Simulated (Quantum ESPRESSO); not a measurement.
Relaxation of cell and atoms, with input and output: TlBr

System: TlBr (Pm-3m, 2 atoms in the cell).
Method: Kohn-Sham DFT of a periodic cell, PBEsol with D3, PseudoDojo 0.4.1 SR PBE standard, no spin polarisation (Quantum ESPRESSO 7.5).

The structure derives from an entry of the Crystallography Open Database.

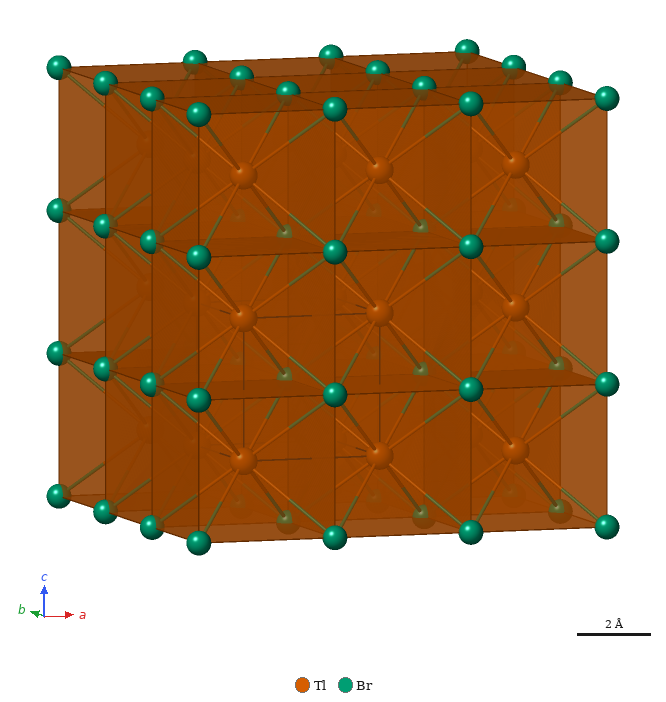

Fig. 1: The input geometry (polyhedral view of the cell of the calculation, repeated 2 × 2 × 2, seen slightly off an axis; polyhedra are completed across the faces of the cell). An atom can appear more than once, as a periodic image.

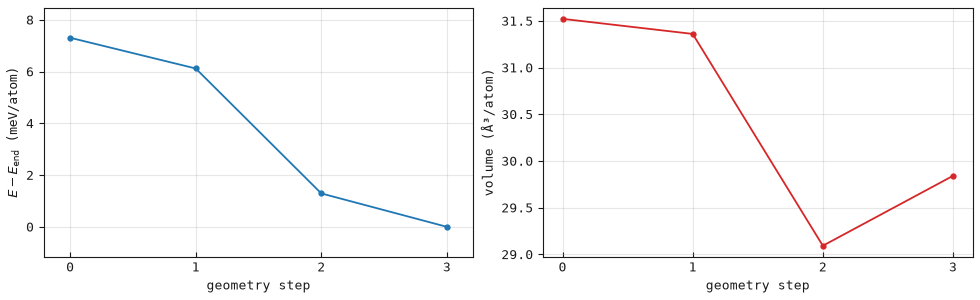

Fig. 2: Progress of the relaxation, step by step (steps are counted from 0).

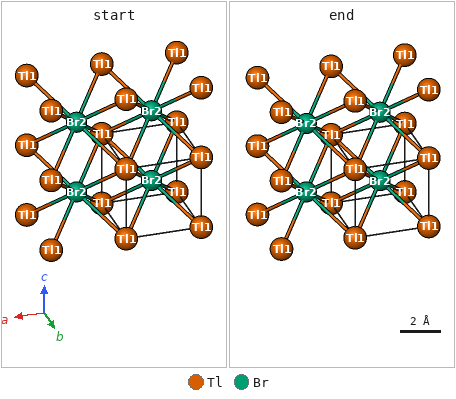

Fig. 3: Before (left) and after (right) the relaxation, at one scale (ball-and-stick view of the cell of the calculation, repeated 2 × 1 × 2, seen at an oblique angle). The energy falls by 7.3 meV per atom in 3 geometry steps. All forces vanish by symmetry, so only the cell relaxes. No atom moves by more than 0.005 Å relative to the cell. The volume changes by −5.3 %, with a = b = c 3.980 → 3.908 Å (−1.8 %). Among the contacts that change: Tl1–Br2 3.447 → 3.384 Å. The space group stays Pm-3m (No. 221). (Atoms are counted from 1 in the order of the input.)

The input and output of the run follow.

**Input**
```python
import numpy as np
from ase.calculators.espresso import Espresso, EspressoProfile
from ase.io import read

atoms = read('TlBr.cif')

input_data = {
    'control': {'calculation': 'scf', 'prefix': 'pwscf', 'outdir': './tmp', 'tprnfor': True, 'tstress': True, 'disk_io': 'low'},
    'system': {'ecutwfc': 62.0, 'nbnd': 16, 'input_dft': 'pbesol', 'occupations': 'smearing', 'smearing': 'fd', 'degauss': 0.00367493, 'vdw_corr': 'grimme-d3', 'dftd3_version': 3},
    'electrons': {'conv_thr': 4e-10, 'electron_maxstep': 120, 'mixing_beta': 0.5},
}
pseudopotentials = {'Tl': 'Tl.upf', 'Br': 'Br.upf'}
profile = EspressoProfile(command='pw.x', pseudo_dir='pseudo')
dft = Espresso(profile=profile, input_data=input_data, pseudopotentials=pseudopotentials, kpts=(7, 7, 7), koffset=(0, 0, 0))
atoms.calc = dft

from ase.optimize import BFGS
from ase.filters import FrechetCellFilter
done = BFGS(FrechetCellFilter(atoms), trajectory='opt.traj').run(fmax=0.02, steps=30)
print('converged', done)
print('cell (A)', np.round(atoms.cell.cellpar(), 5))
print(f'energy {atoms.get_potential_energy():.8f} eV')
print('forces (eV/A)')
print(np.round(atoms.get_forces(), 6))
print('stress (eV/A^3, Voigt)')
print(np.round(atoms.get_stress(), 8))
print(f'Fermi level {dft.get_fermi_level():.4f} eV')
```

**File TlBr.cif**
```
data_TlBr
_cell_length_a 3.98000000
_cell_length_b 3.98000000
_cell_length_c 3.98000000
_cell_angle_alpha 90.00000000
_cell_angle_beta 90.00000000
_cell_angle_gamma 90.00000000
_space_group_name_H-M_alt 'P1'
_space_group_name_Hall 'P 1'
_space_group_IT_number 1
loop_
_space_group_symop_operation_xyz
'x,y,z'
loop_
_atom_site_label
_atom_site_type_symbol
_atom_site_symmetry_multiplicity
_atom_site_Wyckoff_symbol
_atom_site_fract_x
_atom_site_fract_y
_atom_site_fract_z
_atom_site_occupancy
Tl1 Tl 1 a 0.0000000000 0.0000000000 0.0000000000 1
Br1 Br 1 a 0.5000000000 0.5000000000 0.5000000000 1
```

Launch command:
```bash
OMP_NUM_THREADS=1 python run.py
```

**Output**
```
Step          Energy          fmax
BFGS:    0    -2078.921833        0.239615
BFGS:    1    -2078.924208        0.224279
BFGS:    2    -2078.933864        0.114645
BFGS:    3    -2078.936445        0.012987
converged True
cell (A) [ 3.90793  3.90793  3.90793 90.      90.      90.     ]
energy -2078.93644545 eV
forces (eV/A)
[[0. 0. 0.]
 [0. 0. 0.]]
stress (eV/A^3, Voigt)
[ 0.00043521  0.00043521  0.00043521 -0.         -0.         -0.        ]
Fermi level 6.7839 eV
```

**Results in brief**

```tsv
quantity	value
outcome	converged
space group (tolerance 0.01 Å)	Pm-3m (221)
electrons treated	20
free energy	−2078.9366 eV
Fermi energy	6.784 eV
gap on the k-point mesh	2.11 eV
pressure	−0.07 GPa
final volume	59.68 Å³
largest force (length of the vector) at the end	under 0.001 eV/Å
final cell	a = 3.908 Å, b = 3.908 Å, c = 3.908 Å, α = 90.00°, β = 90.00°, γ = 90.00°
hardware	1 thread of AMD EPYC (Zen 3), 24 GiB of memory available, shared host
wall time	40 s
peak memory	0.08 GiB
```

Further notes kept with the run: potentials made for another functional. Points of doubt noted for this run: potentials made for another functional. Spin–orbit coupling is left out, which matters for Tl.
